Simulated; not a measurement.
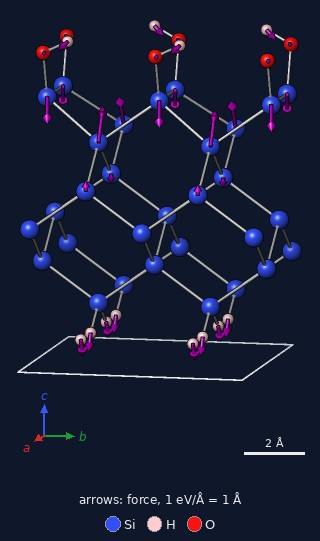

Starting geometry of a slab of composition Si₆H₃O (cut from the Fd-3m phase) with the computed forces as purple arrows. The picture is a ball-and-stick view of the cell of the calculation, outlined in the plane, without the vacuum (origin shifted), seen slightly off an axis.

Case: clean slab, lower planes held. The slab is the (1 0 0) face of Si. 12 atoms are held fixed.

Computed with DFT PBE+D3(BJ), scalar-relativistic, plane waves, PAW.

The input:
```yaml
crystal:
  lattice:
    - [7.6671877233, 0.0, 0.0]
    - [0.0, 7.6671877233, 0.0]
    - [0.0, 0.0, 25.6279408436]
  atoms:
    - { symbol: Si, position: [0.5, 0.25, 0.3445998429] }
    - { symbol: Si, position: [0.5, 0.75, 0.3445998429] }
    - { symbol: Si, position: [0.0, 0.25, 0.3445998429] }
    - { symbol: Si, position: [0.0, 0.75, 0.3445998429] }
    - { symbol: Si, position: [0.5, 0.5, 0.3974866556] }
    - { symbol: Si, position: [0.5, 0.0, 0.3974866556] }
    - { symbol: Si, position: [0.0, 0.5, 0.3974866556] }
    - { symbol: Si, position: [0.0, 0.0, 0.3974866556] }
    - { symbol: Si, position: [0.75, 0.5, 0.4503734683] }
    - { symbol: Si, position: [0.75, 0.0, 0.4503734683] }
    - { symbol: Si, position: [0.25, 0.5, 0.4503734683] }
    - { symbol: Si, position: [0.25, 0.0, 0.4503734683] }
    - { symbol: Si, position: [0.75, 0.75, 0.503260281] }
    - { symbol: Si, position: [0.75, 0.25, 0.503260281] }
    - { symbol: Si, position: [0.25, 0.75, 0.503260281] }
    - { symbol: Si, position: [0.25, 0.25, 0.503260281] }
    - { symbol: Si, position: [0.0, 0.75, 0.5561470938] }
    - { symbol: Si, position: [0.0, 0.25, 0.5561470938] }
    - { symbol: Si, position: [0.5, 0.75, 0.5561470938] }
    - { symbol: Si, position: [0.5, 0.25, 0.5561470938] }
    - { symbol: Si, position: [0.906511102, 0.0, 0.6090339065] }
    - { symbol: Si, position: [0.906511102, 0.5, 0.6090339065] }
    - { symbol: Si, position: [0.593488898, 0.0, 0.6090339065] }
    - { symbol: Si, position: [0.593488898, 0.5, 0.6090339065] }
    - { symbol: H, position: [0.3466510644, 0.25, 0.3121592971] }
    - { symbol: H, position: [0.3466510644, 0.75, 0.3121592971] }
    - { symbol: H, position: [0.8466510644, 0.25, 0.3121592971] }
    - { symbol: H, position: [0.8466510644, 0.75, 0.3121592971] }
    - { symbol: H, position: [0.6533489356, 0.25, 0.3121592971] }
    - { symbol: H, position: [0.6533489356, 0.75, 0.3121592971] }
    - { symbol: H, position: [0.1533489356, 0.25, 0.3121592971] }
    - { symbol: H, position: [0.1533489356, 0.75, 0.3121592971] }
    - { symbol: O, position: [0.9814538347, 0.0, 0.6710209389] }
    - { symbol: H, position: [0.0017890407, 0.1129733668, 0.6878407029] }
    - { symbol: O, position: [0.9814538347, 0.5, 0.6710209389] }
    - { symbol: H, position: [0.0017890407, 0.6129733668, 0.6878407029] }
    - { symbol: O, position: [0.5185461653, 0.0, 0.6710209389] }
    - { symbol: H, position: [0.4982109593, 0.8870266332, 0.6878407029] }
    - { symbol: O, position: [0.5185461653, 0.5, 0.6710209389] }
    - { symbol: H, position: [0.4982109593, 0.3870266332, 0.6878407029] }
basis:
  ecutwfc: 420
kpoints:
  mp_grid: { grid: [2, 2, 1] }
hamiltonian:
  xc: pbe
  dispersion: d3bj
scf:
  occupations: { method: gaussian, width: 0.05 }
output:
  forces: true
  eigenvalues: true
  write_density: true
  write_potential: true
  elf: true
  volumetric_format: npy
relax:
  adjacent_minimum: "off"
  f_tol: 0.03
  max_steps: 70
  constraints: [{ sites: [0, 1, 2, 3, 4, 5, 6, 7, 8, 9, 10, 11] }]
efield:
  axis: 3
  dipole_correction: true
  ramp_width: 0.04
```

Command:
```bash
dft run input.yaml --threads 4 --pin off --max-ram 10240MiB --backend cpu --events-out ev --progress --plain --runs-dir out
```

Q: Is this structure relaxed? If not, where do the atoms go?

A: It isn't relaxed: the largest force vector, on Si atoms, is 1.42 eV/Å. The final displacements follow the starting forces only in part (cosine between the two patterns 0.49). The energy falls by 0.816 eV per cell of the calculation in 5 accepted moves (6 points after the start). Largest force component left free by the constraints: 1.1 eV/Å at the start, 0.025 eV/Å at the end. 1 step only repeated the SCF at the same geometry. The largest moves, 0.22 Å, are those of O33, O35, O37 and O39. O35 goes at 41° to the normal (−c side). Largest moves by element: O 0.22 Å, H 0.20 Å, Si 0.15 Å. The cell stays as it was. Among the contacts that change: Si17–Si21 2.455 → 2.347 Å, Si17–Si22 2.455 → 2.356 Å, Si21–Si23 2.400 → 2.448 Å, Si1–H25 1.440 → 1.477 Å. Among the angles between lasting bonds that change: H27–Si3–H31 109.5° → 101.8°, Si23–Si19–Si24 102.7° → 109.2°, Si19–Si24–O39 114.8° → 109.1°. Cost: 64 s on 4 threads of Intel(R) Xeon(R) Platinum 8488C (Sapphire Rapids), on a shared host, peak memory 3.6 GiB.
